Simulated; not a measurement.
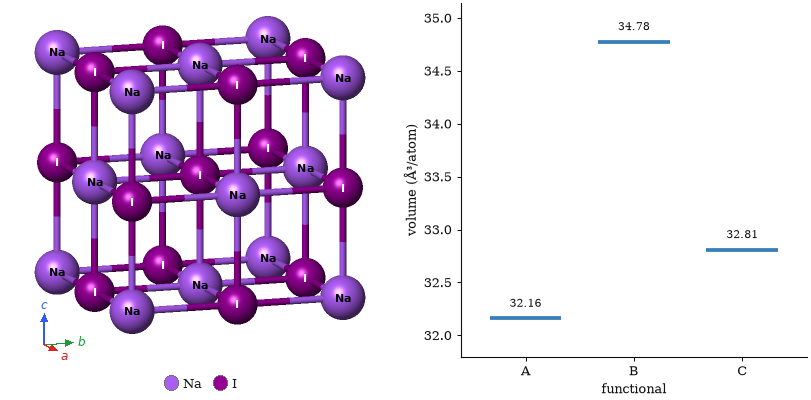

Plotted: volume by functional for NaI, space group Fm-3m (No. 225). The labels are replaced by letters. In alphabetical order the cases are: PBE; PBE+D3(BJ); PBEsol. The conventional cell is drawn beside the plot.

Cell as given: a = 4.577 Å, b = 4.577 Å, c = 4.577 Å, α = 60.00°, β = 60.00°, γ = 60.00°; 2 atoms.

Method: volume and cell lengths of one structure relaxed by several density functionals; plane waves with PAW datasets, Γ-centred k mesh. All runs: no spin polarisation.

occupations Gaussian; smearing width 0.02 eV.

The space group named is that of the starting cell.

Q: Which letter stands for which functional?

A: A: PBE+D3(BJ) (32.2 Å³/atom); B: PBE (34.8 Å³/atom); C: PBEsol (32.8 Å³/atom).

Cost: 3 of the runs behind this (inputs of 2 atoms) needed 5.9 to 7.9 s of wall time each, on one thread of Arm Neoverse V1 or Arm Neoverse V2. The hosts were shared with other jobs. The program was a development build.
